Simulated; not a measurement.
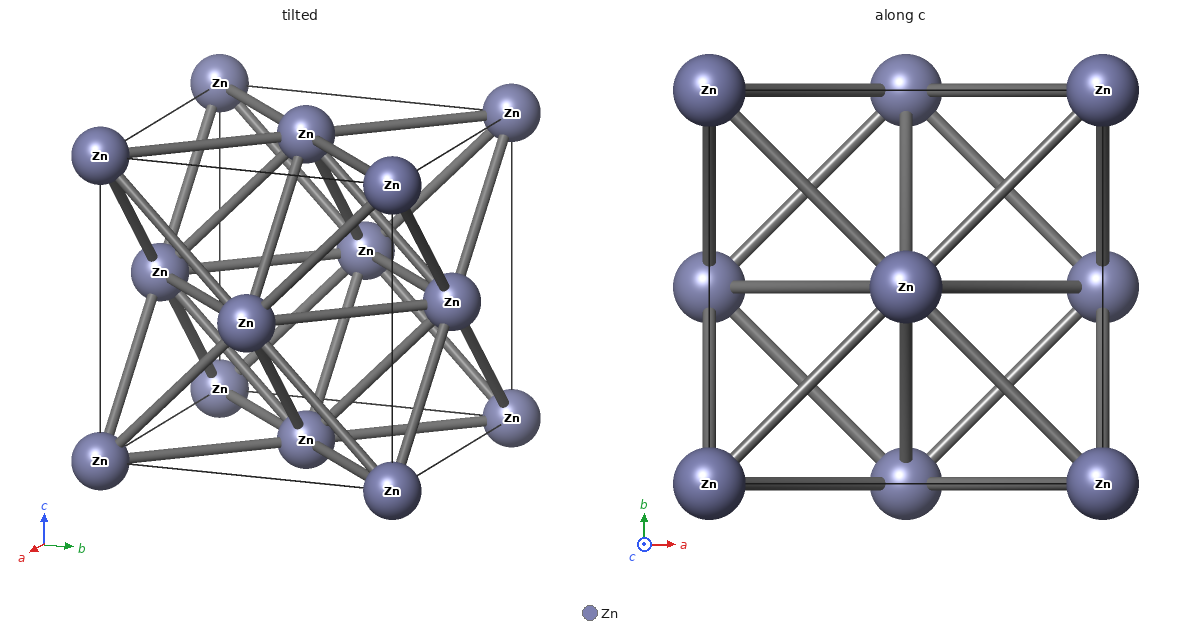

Structure drawing (ball-and-stick), viewed slightly off an axis and along the c axis. The edges of the conventional unit cell are marked. Cell: a = 3.841 Å, b = 3.841 Å, c = 3.841 Å, α = 90.00°, β = 90.00°, γ = 90.00°.

Give a description of the structure.

The element is zinc. It is face-centred cubic, space group Fm-3m (No. 225). The arrangement is known as face-centred cubic (Cu type). The cell holds four atoms. The Zn atoms are each bonded to twelve Zn in a cuboctahedral arrangement at about 2.7 Å. The bonds build a three-dimensional framework.

Starting structure: a structure listed in the Materials Project. The geometry comes from a coarse first relaxation with DFT PBEsol, scalar-relativistic, plane waves, PAW.

The PBEsol cell relaxation behind this took 1.8 s on one thread (processor not recorded). The program was a development build.
